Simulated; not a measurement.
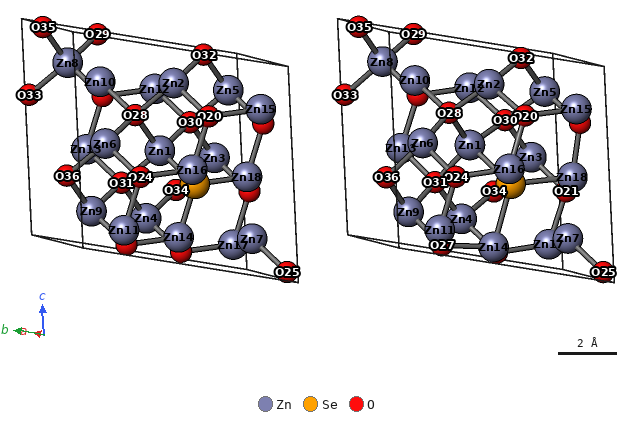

Two geometries of a defect cell of composition Zn$_{18}$SeO$_{17}$, drawn at one scale. One is the start of a relaxation, the other its converged end. Style: ball-and-stick. Shown: the cell of the calculation (origin shifted), from a free direction.

All numbers below come from DFT PBEsol, scalar-relativistic, plane waves, PAW. Set-up: plane-wave cutoff 420 eV; k-point mesh 2 × 2 × 2; occupations gaussian; smearing width 0.02 eV; mesh shifted by (0.5, 0.5, 0.5); no spin polarisation; atoms relaxed in a fixed cell; force threshold 0.03 eV/Å; at most 40 steps.

**Which geometry has the lower energy?**

The right one is the relaxed one. Over 4 accepted moves (5 points after the start) the energy falls by 3.862 eV per cell of the calculation. Largest force component: 6.9 eV/Å at the start, 0.028 eV/Å at the end. 1 step only repeated the SCF at the same geometry. The largest moves, 0.34 Å, are those of Zn atoms. Largest moves by element: Zn 0.34 Å, O 0.14 Å, Se 0.01 Å. The cell doesn't change. Near-neighbour distances that change, for instance: Se–Zn 1.976 → 2.306 Å, O–Zn 1.969 → 1.917 Å, O–Zn 1.976 → 1.944 Å, O–Zn 1.976 → 1.993 Å. Bond angles that change, for instance: Se–Zn–O 110.2° → 100.3°, Zn–O–Zn 110.2° → 101.8°, Zn–O–Zn 108.7° → 100.4°.

Limits of the set-up: the periodic images lie only 7.6 Å apart, so the values are limited by the cell's size.

Cost: the PBEsol relaxation behind this (36 atoms in its input) took 37 s of wall time on 8 threads of Arm Neoverse V1, with a peak memory of 1.2 GiB. Command: `dft run input.yaml --threads 8 --pin off --max-ram 16384MiB --backend cpu --events-out ev --progress --plain --runs-dir out`. The host was shared, and the program was a development build.
